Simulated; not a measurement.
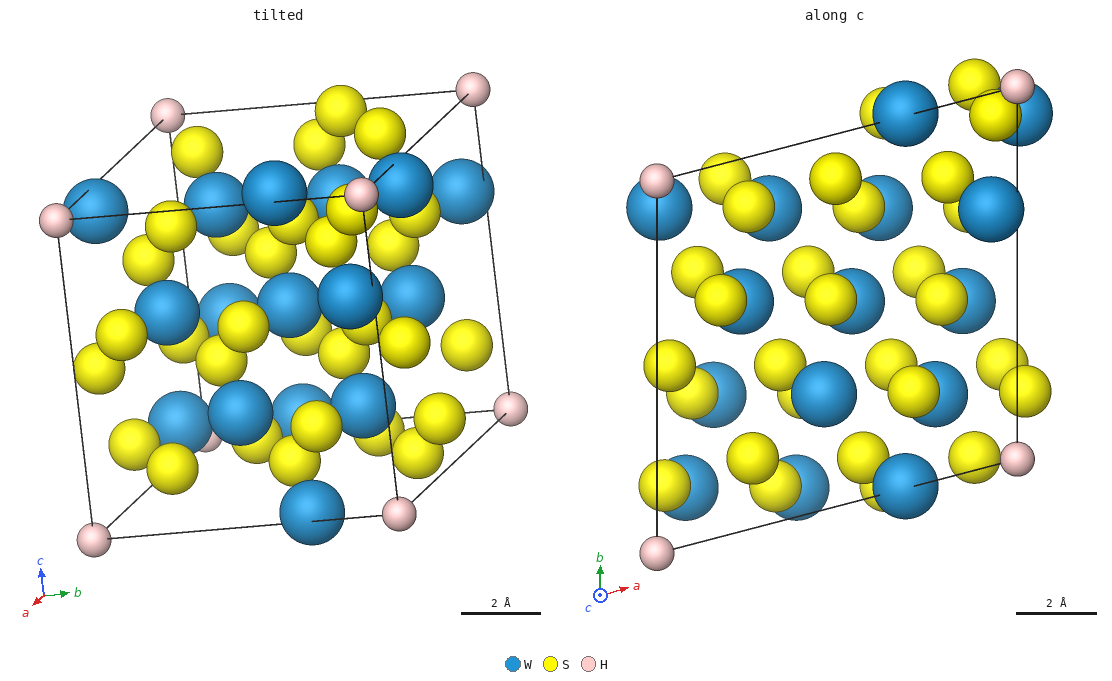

We look at a spheres-only model of the crystal slightly off an axis and along the c axis. The wireframe shows the simulation cell.

Description:

- It has the composition HW₁₃S₂₆.
- Content of the cell: 1 H, 13 W, 26 S (Z = 1).
- Each W has six S in a trigonal prismatic arrangement at about 2.4 Å. H is coordinated by one S at about 1.4 Å. Some metal-metal contacts may not be counted.

Its origin is a structure listed in the Materials Project, repeated into a supercell with a point defect put in. The atoms were relaxed in a fixed cell with DFT PBE, scalar-relativistic, plane waves, PAW.

The PBE relaxation behind this needed 3.1 min of wall time on 4 threads of Intel Xeon 6975P-C (Granite Rapids). Shared host; development build.
